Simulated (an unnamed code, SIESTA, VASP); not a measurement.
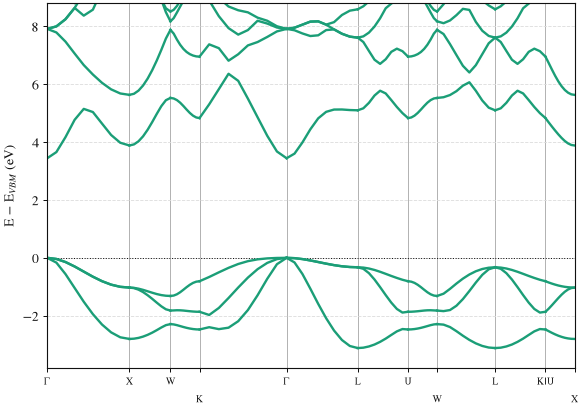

Band structure. Energies are counted from the top of the valence band.

Which of these calculations gave it?
A. TiAl3, space group Pm-3m (No. 221), 4 atoms in the cell (cubic a = 3.956 Å); PBEsol
B. zincblende MgS, space group F-43m (No. 216), 2 atoms in the primitive cell (cubic a = 5.666 Å); PBE
C. diamond-type Sn, space group Fd-3m, 2 atoms in the primitive cell (cubic a = 6.467 Å); PBEsol

Answer. B. The bands leave a gap. The gap along this path is 3.44 eV and direct: both edges lie at Γ. Three bands meet at the valence-band top at Γ: it is triply degenerate (spin aside). The top valence band spans 1.3 eV and the lowest conduction band 2.9 eV. A face-centred cubic lattice: the path Γ–X–W–K–Γ–L–U–W–L–K|U–X runs through the special points of its Brillouin zone.

Method: PBE, VASP PAW PBE potentials, release 64 (S_GW, Mg_GW), no spin polarisation, no spin-orbit coupling, 8×8×8 k mesh, 450 eV cutoff, Gaussian smearing of 0.02 eV (VASP 6.6.1).

LDA, GGA and most meta-GGA functionals understate gaps. The usual form of MgS is rocksalt.

Time and hardware:

- VASP: 21 s of wall time on 1 core of an Intel Xeon 6975P-C (Granite Rapids), started by `mpirun -np 1 vasp_std > vasp.out`.

The time is that of one run on a host shared with other jobs, which can slow it.
